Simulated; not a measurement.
**Run report: IrO₂, single-point calculation (part 2 of 2)**

IrO₂ (6 atoms in the cell); DFT PBEsol+U, scalar-relativistic, plane waves, PAW, Ueff = 6 eV on Ir atom 1 d; Ueff = 6 eV on Ir atom 2 d, spin-polarised; cutoff 420 eV, 4×4×6 k-mesh, Gaussian smearing of 0.05 eV, collinear spins. The structure derives from an entry of the Crystallography Open Database. It belongs to a series of runs on one base structure; here: ferromagnetic start, free, natural orbitals of the symmetric run filled by rank.

Geometry of the input (Å; fractional positions):
```
4.4990  0.0000  0.0000
0.0000  4.4990  0.0000
0.0000  0.0000  3.1460
Ir 0.0000  0.0000  0.0000
Ir 0.5000  0.5000  0.5000
O  0.3110  0.3110  0.0000
O  0.1890  0.8110  0.5000
O  0.6890  0.6890  0.0000
O  0.8110  0.1890  0.5000
```

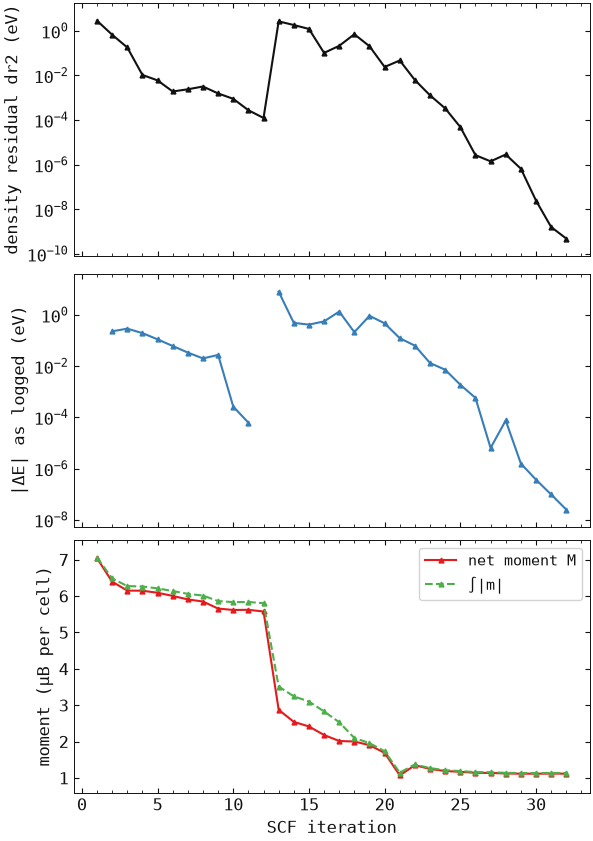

*Convergence of the self-consistent field: density residual dr2, size of the energy change and magnetic moment against the SCF iteration.*

The residual falls unevenly and jumps up by a factor of two or more 4 times on the way down. The net moment goes from 7.0 to 1.1 μB per cell.

```
SCF converged after 32 iterations
Magnetization: 1.1183 μB (29.5592 up, 28.4408 down)
Absolute magnetization: 1.1375 μB (∫|ρ↑−ρ↓|, with the PAW one-centre terms)
Spin contamination: 0.0040 ħ² per cell (⟨S²⟩ above its minimum at these occupations)
Per-site moments (μB) at R_I (Å): [(0.19432972648056074, 0.8162352719715799), (0.19432972648056074, 0.8162352719715799), (0.13318628894491674, 0.8162352719715799), (0.13318628894491683, 0.8162352719715799), (0.1331862889449168, 0.81623527197158), (0.1331862889449169, 0.8162352719715799)]
Free energy (F): -25827.616937 eV
Harris-Foulkes:  -25827.616937 eV  (|F-HF|=1.71e-10)
Internal energy: -25827.614211 eV  (E = F + TS)
E sigma→0 (E₀):  -25827.615574 eV
Entropy (-TS):   -0.002725 eV (-0.454 meV/atom)
Fermi energy:    13.456154 eV
--- Per-component energies (eV) ---
  E_band       = -482.402252
  E_kinetic    = 1941.195765
  E_local      = -4462.322313  (includes V_loc(G=0)·N_el)
  E_nonlocal   = 347.535132
  E_hartree    = 1646.978169
  E_xc         = -818.452134
  E_vxc        = -965.606149  (∫ρ·V_xc dr)
  E_hubbard    = 8.248781  (on-site DFT+U / exact-exchange correction)
  E_vhub       = -26.213579  (the Hubbard potential's part of the band-sum identity)
  E_paw        = -18786.682655  (= ΣΔE_a)
  E_vpaw       = -610.956892  (= ΣTr[D̂ρ^β])
  E_aug_tail   = 0.010048  (compensation charges beyond the density's cutoff)
  E_ewald      = -5704.796725
  E_core_change = 0.671721  (= ΣΔE_core)
  E_smearing   = -0.002725  (= −TS)
  E_closure    = -0.000000  (closes the sum)
  Σ components = -25827.616937   (vs F -25827.616937, Δ=0.00e0)
--- Specified on-site occupations, and those of the state reported ---
  electrons in the specified blocks: 9.9000 specified, 14.2370 found
  site 0 (l=d) ↓: largest change of an orbital's occupation 0.9613; electrons 0.1000 specified, 3.4368 found; spectral distance 1.5881
  site 1 (l=d) ↓: largest change of an orbital's occupation 0.9613; electrons 0.1000 specified, 3.4368 found; spectral distance 1.5881
  site 1 (l=d) ↑: largest change of an orbital's occupation 0.5794; electrons 4.8500 specified, 3.6817 found; spectral distance 0.8051
  site 0 (l=d) ↑: largest change of an orbital's occupation 0.5794; electrons 4.8500 specified, 3.6817 found; spectral distance 0.8051
--- Forces (eV/Å), atoms counted from 1 ---
  atom   1  Ir     0.00000000    -0.00000000     0.00000000
  atom   2  Ir     0.00000000     0.00000000     0.00000000
  atom   3  O     -0.52362822    -0.52362822     0.00000000
  atom   4  O      0.52362822    -0.52362822     0.00000000
  atom   5  O      0.52362822     0.52362822     0.00000000
  atom   6  O     -0.52362822     0.52362822     0.00000000
  max |Σ_I F_I| component: 2.22e-16 eV/Å
--- Stress (GPa, compression-positive) ---
        0.865100       0.000000       0.000000
        0.000000       0.865100       0.000000
        0.000000       0.000000       5.061175
  P = ⅓ Tr σ = 2.2638 GPa (22.638 kbar)
--- Band table (eV; the first three rows and the last of 48) ---
  k-point 0 ↑: bands = ["-78.8110", "-78.8094", "-35.8056", "-35.8056", "-35.6989", "-35.6824", "-35.5552", "-35.5552", "-6.9650", "-5.6473", "-4.5492", "-4.5492", "3.6677", "4.4853", "5.0094", "6.3112", "6.3112", "9.1796", "9.3149", "9.3149", "9.4231", "9.7196", "9.7196", "9.7705", "10.4516", "10.7105", "11.2914", "11.2914", "11.8046", "14.2712", "15.5953", "18.4692", "19.0983", "19.0983", "20.3054", "22.7994", "22.7994", "26.2455", "27.0972", "27.6100", "29.5159"]
  k-point 1 ↑: bands = ["-78.8099", "-78.8086", "-35.8032", "-35.8032", "-35.7289", "-35.7145", "-35.5513", "-35.5513", "-6.6813", "-5.4947", "-4.6827", "-4.6827", "4.1372", "4.8724", "5.2997", "6.2642", "6.2642", "8.0340", "8.7198", "8.8878", "8.8878", "9.3391", "9.8550", "9.8550", "10.8371", "11.0196", "11.5751", "12.0578", "12.0578", "13.9688", "16.1072", "18.4099", "18.4099", "19.0077", "20.0546", "23.8409", "23.8409", "26.0490", "27.2304", "27.5284", "28.5147"]
  k-point 2 ↑: bands = ["-78.8083", "-78.8074", "-35.7982", "-35.7982", "-35.7870", "-35.7782", "-35.5434", "-35.5434", "-6.0080", "-5.2625", "-4.9387", "-4.9387", "5.3669", "5.7826", "6.0318", "6.0318", "6.1321", "6.7536", "7.3667", "8.6517", "8.7033", "8.7033", "10.0774", "10.0774", "10.5372", "10.6886", "11.5824", "13.0708", "13.0708", "13.1948", "16.9453", "17.5773", "17.5773", "18.1487", "21.6600", "25.2530", "25.6229", "25.6229", "27.0434", "27.1617", "27.6193"]
  k-point 23 ↓: bands = ["-78.6619", "-78.6619", "-35.7030", "-35.7030", "-35.5617", "-35.5617", "-35.3565", "-35.3565", "-5.0444", "-5.0444", "-4.9438", "-4.9438", "5.6127", "5.6127", "6.1036", "6.1036", "7.0407", "7.0407", "8.9435", "8.9435", "9.5237", "9.5237", "10.1819", "10.1819", "10.9902", "10.9902", "12.6584", "12.6584", "13.1503", "13.1503", "17.4210", "17.4210", "18.0162", "18.0162", "23.4921", "23.4921", "24.5058", "24.5058", "25.9431", "25.9431", "27.1792"]
Occupation matrices written to [file]
--- Löwdin populations: 6 sites ---
  site symbol       q [e]    m [muB]
     0     Ir     15.6355     0.2448
     1     Ir     15.6355     0.2448
     2      O      6.6235     0.1570
     3      O      6.6235     0.1570
     4      O      6.6235     0.1570
     5      O      6.6235     0.1570
  spilling = 0.004051 (of n_electrons = 58.000000)
--- Occupation matrices: 2 shells (run DFT+U table (all-electron-ortho-atomic); ε = 9.82e-4) ---
  Ir0 d_5D: site group D2h (mmm)
  Ir0 d_5D up     Tr n = 3.6817  λ = 0.391 0.412 0.943 0.955 0.982  [xz 0.50 B3g(1.00) | xy 0.65 Ag(1.00) | x2-y2 1.00 B1g(1.00) | xz 0.50 B2g(1.00) | z2 0.65 Ag(1.00)]
  Ir0 d_5D dn     Tr n = 3.4368  λ = 0.393 0.413 0.760 0.890 0.981  [xz 0.50 B3g(1.00) | xy 0.64 Ag(1.00) | x2-y2 1.00 B1g(1.00) | xz 0.50 B2g(1.00) | z2 0.64 Ag(1.00)]
  specified occupation → Ir0 d_5D up: matrix, ‖Δ‖_F = 0.8051, Tr Δ = +1.1683, displaced = 0.5957, d_λ = 0.8051; orbital distance = 0.0000
  specified occupation → Ir0 d_5D dn: matrix, ‖Δ‖_F = 1.5881, Tr Δ = -3.3368, displaced = 1.6684, d_λ = 1.5881; orbital distance = 0.0000
  Ir1 d_5D: site group D2h (mmm)
  Ir1 d_5D up     Tr n = 3.6817  λ = 0.391 0.412 0.943 0.955 0.982  [xz 0.50 B3g(1.00) | xy 0.65 Ag(1.00) | x2-y2 1.00 B1g(1.00) | xz 0.50 B2g(1.00) | z2 0.65 Ag(1.00)]
  Ir1 d_5D dn     Tr n = 3.4368  λ = 0.393 0.413 0.760 0.890 0.981  [xz 0.50 B3g(1.00) | xy 0.64 Ag(1.00) | x2-y2 1.00 B1g(1.00) | xz 0.50 B2g(1.00) | z2 0.64 Ag(1.00)]
  specified occupation → Ir1 d_5D up: matrix, ‖Δ‖_F = 0.8051, Tr Δ = +1.1683, displaced = 0.5957, d_λ = 0.8051; orbital distance = 0.0000
  specified occupation → Ir1 d_5D dn: matrix, ‖Δ‖_F = 1.5881, Tr Δ = -3.3368, displaced = 1.6684, d_λ = 1.5881; orbital distance = 0.0000
  Tr n, λ and their labels are of the run-group-symmetrised matrices; stabiliser: 16 of 32 elements of G0×{1,Θ} (closed), max defect 2.3e-15 at τ = 2.1e-4
```

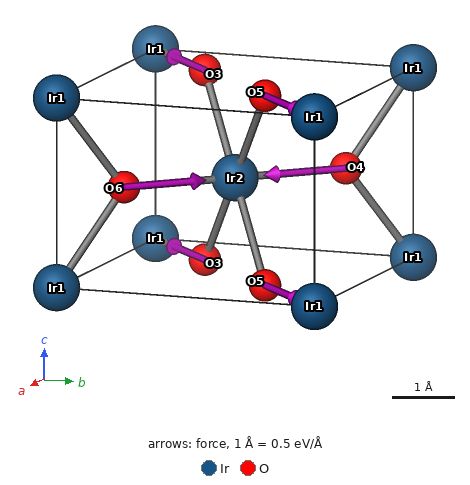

*Forces on the atoms as pink arrows (ball-and-stick view of the cell of the calculation, seen slightly off an axis; atoms are numbered from 1 in the order of the input).*

The largest act on all 4 O atoms (0.74 eV/Å). The geometry is not a stationary point of this energy.

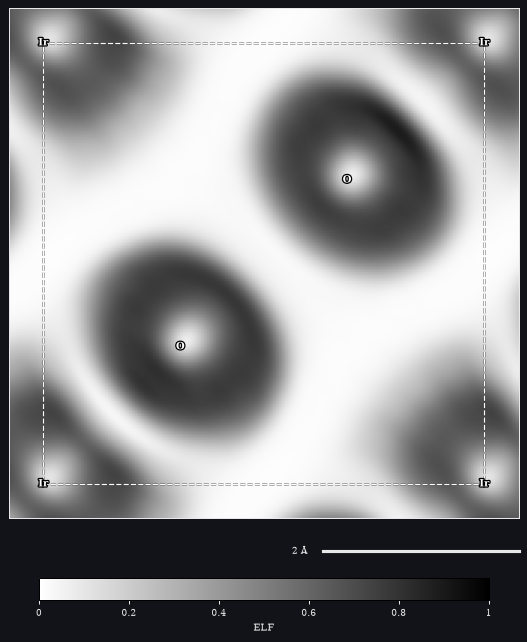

*ELF on the (001) plane of the conventional cell.*

Atoms in the plane: Ir and O. Ir–O (1.98 Å): the ELF is about 0.15 at the midpoint; a polar contact without a shared pair, in a metal. The strong features right at Ir lie inside the PAW spheres (semicore, d or f shells) and say nothing about bonding. The plotted fields are those of the smooth pseudo-waves, so they aren't physical inside the PAW spheres.

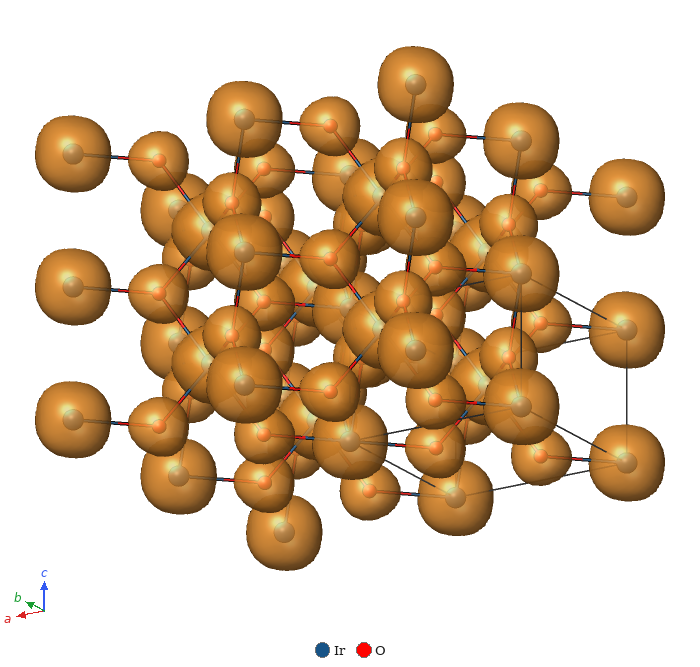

*Isosurface of the valence pseudo-density at 1.5 e/Å³ (orange), seen at an oblique angle. Sticks mark near contacts. The outline is the cell set on symmetry axes.*

At this value the density breaks into separate islands; it holds about 65 % of the electrons treated as valence (semicore included). It is pinched off along the Ir–O (1.98 Å) contacts. On the grid the lowest density along these lines, outside the cores, is 0.89 e/Å³ (Ir–O, 1.98 Å).

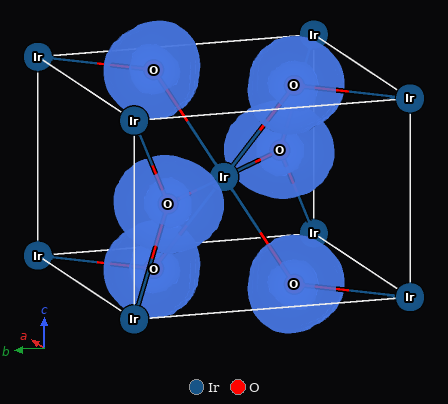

*Isosurface of the ELF at 0.7 (blue), seen at an oblique angle. Only the valence region is drawn (cores and ρ < 0.01 e/Å³ removed). Sticks mark near contacts. The outline is the cell set on symmetry axes.*

Along the contacts the grid gives the following. Ir–O (1.98 Å): the ELF is about 0.15 at the midpoint; no shared pair; the contact is polar.

Cost: the run behind this (6 atoms in its input) needed 7.3 s of wall time on 4 threads of Arm Neoverse V2, with a peak memory of 0.45 GiB. Launch command: `dft run input.yaml --threads 4 --pin off --max-ram 6144MiB --backend cpu --events-out ev --progress --plain --runs-dir out`. The host was shared, and the program was a development build.
